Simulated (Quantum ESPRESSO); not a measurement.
Single-point calculation, with input and output: BN (part 2 of 2)

Continued. System: BN (F-43m, 2 atoms in the cell). Method: Kohn-Sham DFT of a periodic cell, PBE with D3(BJ), PseudoDojo 0.4.1 SR PBE standard, no spin polarisation (Quantum ESPRESSO 7.5); cutoff 1142.88 eV, 13×13×13 k-mesh, fermi-dirac of 0.05 eV. The structure derives from a Materials Project entry. The volume is scaled by 1.02.

Geometry of the input (Å; fractional positions):
```
0.0000  1.8250  1.8250
1.8250  0.0000  1.8250
1.8250  1.8250  0.0000
N  0.2500  0.2500  0.2500
B  0.0000  0.0000  0.0000
```

### Output, continued
```
          k = 0.2176 0.2176-0.2176 (  1071 PWs)   bands (ev):

    -7.0542   3.7010   9.2971   9.2971  20.2571  21.1688  21.1688  24.6257
    33.6070

          k = 0.2720 0.2720-0.2720 (  1059 PWs)   bands (ev):

    -6.0443   1.7607   8.9900   8.9900  20.4276  21.3005  21.3005  25.2915
    33.5879

          k = 0.3264 0.3264-0.3264 (  1068 PWs)   bands (ev):

    -5.2338   0.4697   8.8294   8.8294  20.5181  21.3130  21.3130  25.6138
    33.7311

          k = 0.1088-0.0000 0.0000 (  1058 PWs)   bands (ev):

    -9.0001  10.1906  10.2429  10.2429  19.1243  20.0445  20.0445  21.1583
    33.7240

          k = 0.1632 0.0544-0.0544 (  1048 PWs)   bands (ev):

    -8.6750   8.7194   9.7633  10.1450  19.1424  20.5053  20.7209  22.0340
    32.1891

          k = 0.2176 0.1088-0.1088 (  1059 PWs)   bands (ev):

    -8.0837   6.6599   9.2673   9.7959  19.5278  20.8469  21.4007  23.1799
    31.4562

          k = 0.2720 0.1632-0.1632 (  1071 PWs)   bands (ev):

    -7.2569   4.4763   8.8654   9.3267  19.9551  21.1377  21.8300  24.1545
    31.6413

          k = 0.3264 0.2176-0.2176 (  1065 PWs)   bands (ev):

    -6.2721   2.4517   8.6174   8.8676  20.2739  21.2779  21.9370  24.9842
    32.3290

          k = 0.3807 0.2720-0.2720 (  1070 PWs)   bands (ev):

    -5.3480   0.9058   8.5017   8.5480  20.5081  21.2898  21.8338  25.5998
    32.8949

          k =-0.2720-0.3807 0.3807 (  1072 PWs)   bands (ev):

    -5.0241   0.4238   8.2783   8.6586  20.7083  21.2615  21.6610  25.8042
    33.1579

          k =-0.2176-0.3264 0.3264 (  1064 PWs)   bands (ev):

    -5.6242   1.3395   8.2260   8.9328  20.8068  21.2984  21.4709  25.5140
    33.1939

          k =-0.1632-0.2720 0.2720 (  1064 PWs)   bands (ev):

    -6.6098   3.0926   8.3576   9.3368  20.6906  21.2069  21.4156  24.8278
    33.1187

          k =-0.1088-0.2176 0.2176 (  1059 PWs)   bands (ev):

    -7.5559   5.1930   8.6702   9.8122  20.4376  20.7739  21.3356  23.9213
    32.8416

          k =-0.0544-0.1632 0.1632 (  1057 PWs)   bands (ev):

    -8.3094   7.3431   9.1448  10.2634  20.0958  20.2058  20.9133  22.8797
    33.1073

          k = 0.0000-0.1088 0.1088 (  1053 PWs)   bands (ev):

    -8.8140   9.1194   9.8017  10.5523  19.7139  19.7430  20.3245  21.7878
    34.1194

          k = 0.2176-0.0000 0.0000 (  1054 PWs)   bands (ev):

    -8.4445   8.9076   9.2008   9.2008  18.4979  21.5357  21.5357  22.1001
    30.3383

          k = 0.2720 0.0544-0.0544 (  1064 PWs)   bands (ev):

    -7.9465   7.2856   8.6518   9.0172  18.4342  22.0098  22.3690  22.7808
    29.5426

          k = 0.3264 0.1088-0.1088 (  1067 PWs)   bands (ev):

    -7.2051   5.2878   8.2268   8.6074  18.7851  22.3495  22.9530  23.3043
    29.8592

          k = 0.3807 0.1632-0.1632 (  1064 PWs)   bands (ev):

    -6.2794   3.3120   7.9850   8.0518  19.1868  22.5481  23.1577  24.0022
    30.6792

          k = 0.4351 0.2176-0.2176 (  1072 PWs)   bands (ev):

    -5.3254   1.6525   7.5109   7.9503  19.5116  22.5264  23.0460  25.0739
    31.2702

          k =-0.2176-0.4351 0.4351 (  1078 PWs)   bands (ev):

    -4.7558   0.7927   7.0885   8.1217  19.8565  22.4242  22.7626  25.8999
    31.5356

          k =-0.1632-0.3807 0.3807 (  1070 PWs)   bands (ev):

    -5.0662   1.2515   6.8487   8.4767  20.2985  22.2615  22.3959  25.8515
    32.0027

          k =-0.1088-0.3264 0.3264 (  1062 PWs)   bands (ev):

    -5.9569   2.7071   6.8358   8.9691  20.7935  21.9340  22.0158  25.0532
    32.5845

          k =-0.0544-0.2720 0.2720 (  1069 PWs)   bands (ev):

    -6.9168   4.5523   7.1044   9.5197  21.1164  21.3304  21.6545  24.1190
    32.7931

          k = 0.0000-0.2176 0.2176 (  1067 PWs)   bands (ev):

    -7.7277   6.2627   7.8307  10.0051  20.6654  20.7819  21.3267  23.4567
    32.1745

          k = 0.3264-0.0000 0.0000 (  1062 PWs)   bands (ev):

    -7.5453   7.2219   8.0494   8.0494  17.6727  22.2159  23.4025  23.4025
    28.7369

          k = 0.3807 0.0544-0.0544 (  1060 PWs)   bands (ev):

    -6.9003   5.8056   7.5792   7.6435  17.5457  22.0439  24.0842  24.2173
    29.0827

          k = 0.4351 0.1088-0.1088 (  1058 PWs)   bands (ev):

    -6.0596   4.1135   7.0289   7.3055  17.8701  22.3954  24.3147  24.6249
    29.9441

          k = 0.4895 0.1632-0.1632 (  1074 PWs)   bands (ev):

    -5.1418   2.5509   6.3102   7.2567  18.2882  23.3486  24.4636  24.6131
    30.4280

          k =-0.1632-0.4895 0.4895 (  1073 PWs)   bands (ev):

    -4.4470   1.5190   5.6848   7.4347  18.7308  23.9143  24.2962  25.2880
    30.1633

          k =-0.1088-0.4351 0.4351 (  1075 PWs)   bands (ev):

    -4.4603   1.5417   5.2761   7.8188  19.2826  23.7753  23.8307  26.0161
    30.1056

          k =-0.0544-0.3807 0.3807 (  1071 PWs)   bands (ev):

    -5.1668   2.5493   5.2004   8.3608  19.9662  23.0723  23.5029  25.3641
    31.2325

          k = 0.0000-0.3264 0.3264 (  1069 PWs)   bands (ev):

    -6.0821   3.7629   5.7332   8.9744  20.6852  22.2027  22.7393  24.5051
    32.3825

          k = 0.4351-0.0000 0.0000 (  1058 PWs)   bands (ev):

    -6.3597   5.3617   7.0557   7.0557  16.7094  21.2527  25.3135  25.3135
    29.1816

          k = 0.4895 0.0544-0.0544 (  1055 PWs)   bands (ev):

    -5.6273   4.2519   6.4626   6.7303  16.6008  21.0603  25.9137  25.9988
    29.8533

          k = 0.5439 0.1088-0.1088 (  1064 PWs)   bands (ev):

    -4.8041   3.1395   5.5179   6.6376  17.0282  21.6719  26.0909  26.1739
    30.3140

          k =-0.1088-0.5439 0.5439 (  1070 PWs)   bands (ev):

    -4.1175   2.3486   4.5412   6.7851  17.6165  23.0327  25.8885  26.1260
    29.8694

          k =-0.0544-0.4895 0.4895 (  1068 PWs)   bands (ev):

    -3.9380   2.2086   3.8638   7.1570  18.2830  24.4660  25.2311  26.2266
    28.8981

          k = 0.0000-0.4351 0.4351 (  1073 PWs)   bands (ev):

    -4.3928   2.4840   3.9763   7.7099  19.0727  24.2582  24.6650  25.8987
    29.4042

          k = 0.5439-0.0000 0.0000 (  1062 PWs)   bands (ev):

    -5.0285   3.5340   6.3455   6.3455  15.8087  20.3584  26.9836  26.9836
    30.1950

          k = 0.5983 0.0544-0.0544 (  1068 PWs)   bands (ev):

    -4.3659   2.7681   5.7363   6.1940  15.8699  20.4154  27.3934  27.4003
    30.5631

          k =-0.0544-0.5983 0.5983 (  1066 PWs)   bands (ev):

    -3.8361   2.4112   4.6130   6.2897  16.5348  21.3071  27.1918  27.4089
    30.2527

          k = 0.0000-0.5439 0.5439 (  1065 PWs)   bands (ev):

    -3.6766   2.6502   3.4614   6.6227  17.3739  22.9156  26.4367  27.0857
    29.2830

          k = 0.6527-0.0000 0.0000 (  1078 PWs)   bands (ev):

    -3.9517   2.1891   5.9783   5.9783  15.2682  19.9215  28.0220  28.0220
    30.8814

          k = 0.0000-0.6527 0.6527 (  1064 PWs)   bands (ev):

    -3.7451   2.0558   5.4981   6.0113  15.5984  20.2090  27.9482  28.0190
    30.7912

          k = 0.2176 0.1088 0.0000 (  1054 PWs)   bands (ev):

    -8.2630   7.7071   8.7882   9.9418  19.1410  21.1071  21.4245  22.7199
    30.9139

          k = 0.2720 0.1632-0.0544 (  1061 PWs)   bands (ev):

    -7.5955   5.9145   8.0870   9.5810  19.5651  21.4798  22.0807  23.4349
    30.6397

          k = 0.3264 0.2176-0.1088 (  1073 PWs)   bands (ev):

    -6.7152   3.8914   7.6969   9.0830  20.0568  21.5665  22.4946  24.2233
    31.1439

          k = 0.3807 0.2720-0.1632 (  1068 PWs)   bands (ev):

    -5.7322   2.0572   7.5138   8.6041  20.4089  21.3827  22.7168  25.1524
    31.7820

          k =-0.2720-0.3807 0.4895 (  1074 PWs)   bands (ev):

    -4.9540   0.8321   7.4765   8.2893  20.6148  21.1671  22.8047  25.8524
    31.9906

          k = 0.3264 0.1088 0.0000 (  1064 PWs)   bands (ev):

    -7.3734   6.2587   7.6627   8.7139  18.3600  22.4722  22.9329  23.3432
    29.3243

          k = 0.3807 0.1632-0.0544 (  1060 PWs)   bands (ev):

    -6.5783   4.6441   7.0128   8.2729  18.7498  22.8277  22.9491  24.1154
    29.9046

          k = 0.4351 0.2176-0.1088 (  1067 PWs)   bands (ev):

    -5.6451   2.9244   6.6619   7.7803  19.1995  22.6162  23.7486  24.6172
    30.5093

          k =-0.2176-0.4351 0.5439 (  1066 PWs)   bands (ev):

    -4.7942   1.5719   6.3843   7.5261  19.5677  22.3334  24.3293  25.3750
    30.5108

          k =-0.1632-0.3807 0.4895 (  1071 PWs)   bands (ev):

    -4.5084   1.1587   6.1140   7.6500  19.9579  22.0097  24.3045  26.0498
    30.3526

          k =-0.1088-0.3264 0.4351 (  1067 PWs)   bands (ev):

    -5.0520   1.9600   5.9767   8.0560  20.4236  21.6331  24.0363  25.5399
    30.8365

          k =-0.0544-0.2720 0.3807 (  1064 PWs)   bands (ev):

    -5.9703   3.4449   6.1124   8.6141  20.6709  21.3788  23.5645  24.5152
    30.9803

          k = 0.0000-0.2176 0.3264 (  1064 PWs)   bands (ev):

    -6.8705   4.9337   6.7573   9.1819  20.1197  21.6266  22.8934  23.7269
    30.6426

          k = 0.4351 0.1088 0.0000 (  1056 PWs)   bands (ev):

    -6.2062   4.8404   6.6880   7.3294  17.4443  21.7878  24.4525  25.2993
    29.5791

          k = 0.4895 0.1632-0.0544 (  1061 PWs)   bands (ev):

    -5.3611   3.5944   6.0055   6.8756  17.8689  22.1632  24.4252  25.9891
    30.1240

          k =-0.1632-0.4895 0.5983 (  1066 PWs)   bands (ev):

    -4.5326   2.4344   5.3270   6.7102  18.4062  23.1670  24.3300  26.2273
    29.9911

          k =-0.1088-0.4351 0.5439 (  1073 PWs)   bands (ev):

    -4.0811   1.8526   4.7405   6.9056  18.9535  23.4994  24.9626  26.2797
    29.1679

          k =-0.0544-0.3807 0.4895 (  1079 PWs)   bands (ev):

    -4.3486   2.1918   4.4625   7.3598  19.5864  22.9813  25.0474  26.2400
    29.1953

          k = 0.0000-0.3264 0.4351 (  1071 PWs)   bands (ev):

    -5.1116   2.9513   4.8385   7.9744  20.3050  22.0955  24.4476  25.3242
    30.4048

          k = 0.5439 0.1088 0.0000 (  1061 PWs)   bands (ev):

    -4.9092   3.4262   5.9887   6.2218  16.5956  20.9673  26.1018  26.9949
    30.2621

          k =-0.1088-0.5439 0.6527 (  1073 PWs)   bands (ev):

    -4.1968   2.7616   5.0142   6.0541  17.1988  21.6490  25.9353  27.3607
    30.1986

          k =-0.0544-0.4895 0.5983 (  1075 PWs)   bands (ev):

    -3.7542   2.5669   3.8870   6.2607  17.9526  23.0553  25.5329  27.1326
    29.3941

          k = 0.0000-0.4351 0.5439 (  1077 PWs)   bands (ev):

    -3.8280   2.6752   3.3903   6.7203  18.7357  24.0889  25.1537  26.7607
    28.4871

          k =-0.0544-0.5983 0.7071 (  1074 PWs)   bands (ev):

    -3.8816   2.3133   5.6108   5.6661  16.0913  20.5631  27.3282  27.9337
    30.6051

          k = 0.0000-0.5439 0.6527 (  1068 PWs)   bands (ev):

    -3.6525   2.3641   4.5822   5.8218  16.9532  21.4818  26.7669  27.7073
    30.1378

          k = 0.4351 0.2176 0.0000 (  1059 PWs)   bands (ev):

    -5.7661   3.8494   5.8232   7.7450  19.2977  22.4682  23.3024  25.2562
    30.1466

          k =-0.2176-0.4351 0.6527 (  1062 PWs)   bands (ev):

    -4.8886   2.7474   5.2646   7.1371  19.8653  22.1984  24.0568  26.0538
    29.9226

          k =-0.1632-0.3807 0.5983 (  1069 PWs)   bands (ev):

    -4.2315   1.8646   5.1344   6.7260  20.1102  22.0838  25.0335  26.4777
    29.0860

          k =-0.1632-0.4895 0.7071 (  1067 PWs)   bands (ev):

    -4.5855   3.0731   5.1547   6.1636  18.5346  22.4556  24.2093  27.0072
    29.9028

          k =-0.1088-0.4351 0.6527 (  1073 PWs)   bands (ev):

    -3.9463   2.6164   4.4882   5.7332  19.2867  23.1944  24.1812  27.0867
    29.2558

          k =-0.0544-0.3807 0.5983 (  1072 PWs)   bands (ev):

    -3.7670   2.5230   4.0106   5.8768  19.8623  23.0408  25.1228  26.4529
    28.7555

          k = 0.0000-0.3264 0.5439 (  1070 PWs)   bands (ev):

    -4.1677   2.6850   4.2033   6.4142  20.2049  22.4040  24.6134  26.9118
    28.8440

          k =-0.0544-0.4895 0.7071 (  1074 PWs)   bands (ev):

    -3.7153   2.6433   4.8250   5.0459  18.0918  22.2433  25.5032  27.4367
    29.8845

          k = 0.0000-0.4351 0.6527 (  1067 PWs)   bands (ev):

    -3.5553   2.9160   3.7983   5.2417  19.0810  23.4542  24.7711  26.6120
    29.4940

          k =-0.0544-0.3807 0.7071 (  1061 PWs)   bands (ev):

    -3.5702   3.0358   3.9474   4.8382  20.0899  23.4676  24.5258  25.9617
    29.4064

     the Fermi energy is    12.8585 ev

!    total energy              =     -26.83249363 Ry
     estimated scf accuracy    <          2.5E-10 Ry
     smearing contrib. (-TS)   =       0.00000000 Ry
     internal energy E=F+TS    =     -26.83249363 Ry

     The total energy is F=E-TS. E is the sum of the following terms:
     one-electron contribution =       4.34534838 Ry
     hartree contribution      =       3.63845290 Ry
     xc contribution           =      -8.70084862 Ry
     ewald contribution        =     -26.08808896 Ry
     DFT-D3 Dispersion         =      -0.02735733 Ry

     convergence has been achieved in   8 iterations

     Forces acting on atoms (cartesian axes, Ry/au):

     atom    1 type  1   force =     0.00000000    0.00000000   -0.00000000
     atom    2 type  2   force =     0.00000000    0.00000000    0.00000000

     Total force =     0.000000     Total SCF correction =     0.000000

     Computing stress (Cartesian axis) and pressure

          total   stress  (Ry/bohr**3)                   (kbar)     P=     -122.85
  -0.00083510  -0.00000000  -0.00000000         -122.85       -0.00       -0.00
  -0.00000000  -0.00083510   0.00000000           -0.00     -122.85        0.00
  -0.00000000  -0.00000000  -0.00083510           -0.00       -0.00     -122.85

=------------------------------------------------------------------------------=
   JOB DONE.
=------------------------------------------------------------------------------=
```

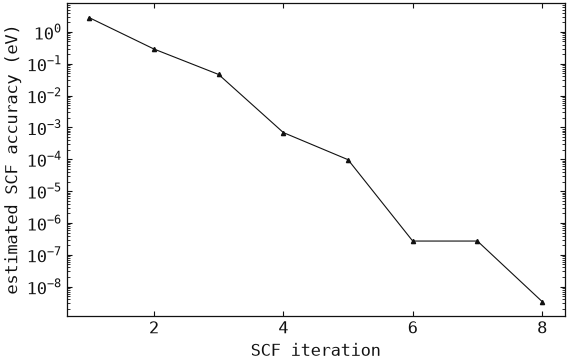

Figure 1. Convergence of the self-consistent field: estimated SCF accuracy against the iteration. The field takes 8 iterations in all.

Run time: the PBE+D3(BJ) single point behind this (2 atoms in its input) took 14 s of wall time on one thread of Arm Neoverse V2. Launch command: `OMP_NUM_THREADS=1 pw.x -in pw.in > pw.out`. The host was shared with other jobs, which can slow a run.
